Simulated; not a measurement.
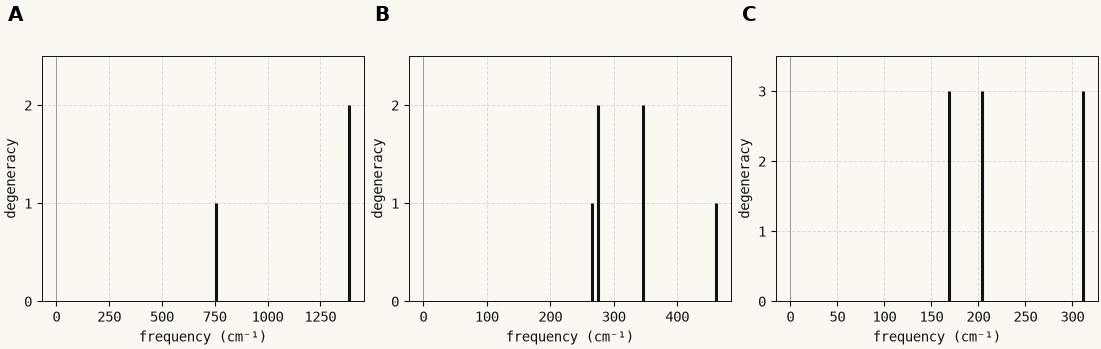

Each panel shows the zone-centre optical phonon frequencies (the three acoustic modes are left out) for one of these solids: Al₂Ru, I4/mmm (No. 139), 13.1 Å³/atom; AlCu₃, Pm-3m (No. 221), 11.6 Å³/atom; BN, R3m (No. 160), 8.6 Å³/atom.

Method: harmonic phonon frequencies at the zone centre with atoms at rest in the given cell, without the long-range term of polar modes, the three translations left out, imaginary frequencies are negative; plane waves with PAW datasets, Γ-centred k mesh. Level: LDA, no spin polarisation.

Match the panels to the solids.

Answer. A is BN (modes from 758.0 to 1386.8 cm⁻¹); B is Al₂Ru (modes from 265.8 to 461.4 cm⁻¹); C is AlCu₃ (modes from 168.4 to 311.4 cm⁻¹).

For Al₂Ru, limits of the calculation: metal sensitive to the k mesh.

For AlCu₃, limits of the calculation: metal sensitive to the k mesh.

For BN, limits of the calculation: symmetry narrowed by fft grid.

Timing: 3 timed runs behind this (LDA phonon) took 84 s to 2.5 min of wall time each, on one thread of various AMD EPYC and Intel Xeon processors. The hosts were shared, and the program was a development build.
